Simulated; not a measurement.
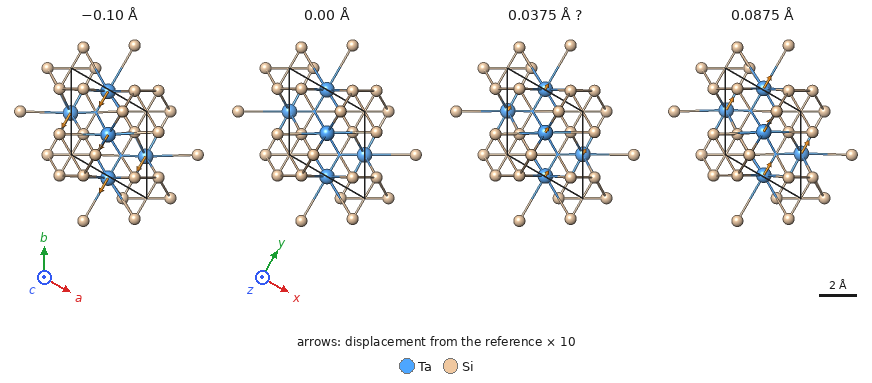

A scan of a crystal of TaSi2 (P6_222): the whole Ta sublattice is shifted rigidly, along Cartesian [0 1 0], all else fixed. A ball-and-stick model of the cell of the calculation, seen along the c axis. Orange arrows: displacements from the reference.

Method: DFT PBE, scalar-relativistic, plane waves, PAW. Set-up: plane-wave cutoff 420 eV; k-point mesh 9 × 9 × 6; occupations gaussian; smearing width 0.15 eV; no spin polarisation. Energies (free energies at the smearing named) are counted from the relaxed crystal.

```csv
displacement (Å),E − E(ref) (meV/cell)
−0.1000,168.5
−0.0500,42.0
0.0000,0.0
0.0125,2.6
0.0250,10.5
0.0375,?
0.0625,65.7
0.0750,94.6
0.0875,128.9
```

Fill in the missing row.

Answer. A straight line between the two neighbours gives 28.9 meV/cell. A cubic through the four nearest rows (0.0125, 0.0250, 0.0625, 0.0750) gives, with Lagrange weights, (−0.3000)(2.6) + (1.0000)(10.5) + (0.5000)(65.7) + (−0.2000)(94.6) = 23.7 meV/cell. The calculation gives 23.6 meV/cell, so the cubic is 0.1 meV/cell too high and the straight line 5.3 meV/cell too high, as the curve bends upwards here.

The whole profile:

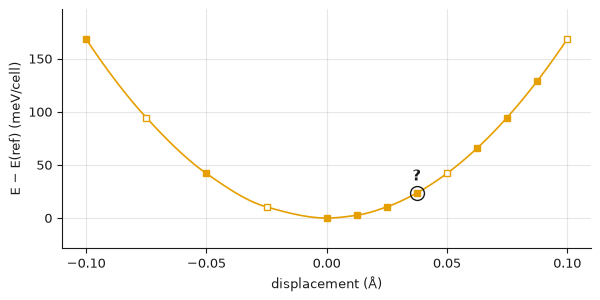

Timing: 9 of the runs behind this (PBE single point; inputs of 9 atoms) took 18 to 39 s of wall time each (median 19 s), on 2 threads of Intel Xeon at 2.5 GHz (Skylake/Cascade Lake), where recorded. Launch command of the longest: `dft run input.yaml --threads 2 --pin off --max-ram 5120MiB --backend cpu --events-out ev --progress --plain --runs-dir out`. Some hosts were shared with other jobs. The program was a development build.
